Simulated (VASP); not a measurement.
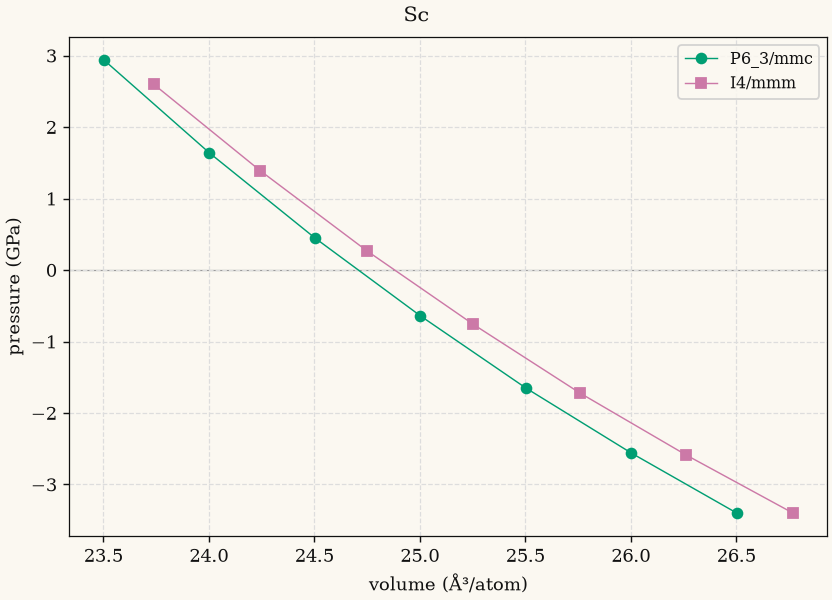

The picture above shows the pressure against volume, with one curve for each structure, for Sc.

Method: plane-wave DFT, no spin polarisation; energies at scaled volumes of the given cell, shape and fractions fixed, counted from the fit's minimum, third-order Birch-Murnaghan fit (VASP 6.6.1). Level: PBE.

```json
{"setting": "occupations", "value": "Fermi–Dirac"}
{"setting": "smearing width", "value": "0.05 eV"}
{"setting": "potentials", "value": "VASP PAW PBE potentials, recommended"}
{"setting": "wave cutoff", "value": "520 eV"}
```

Settings that differ: P6_3/mmc: k mesh 9×9×5; I4/mmm: k mesh 10×10×10.

Q: Order the curves by fitted equilibrium volume, smallest first.

A: P6_3/mmc 24.732, I4/mmm 24.906 Å³/atom.

Q: Order the curves by fitted bulk modulus, smallest first.

A: I4/mmm 51.7, P6_3/mmc 54.3 GPa.

Keep in mind: the atomic fractions, and in a volume scan the shape, are frozen while scaling, which makes layered, chain and framework solids too stiff.

Wall times: PBE single point (2 runs), 14 to 17 s each; PBE equation of state (14 runs), 15 s to 2.4 min each. They ran on one MPI rank of AMD EPYC 9R45 (Zen 5) or Intel Xeon Platinum 8488C (Sapphire Rapids). Each time covers all that its run computed. The hosts were shared, so the times are rough.
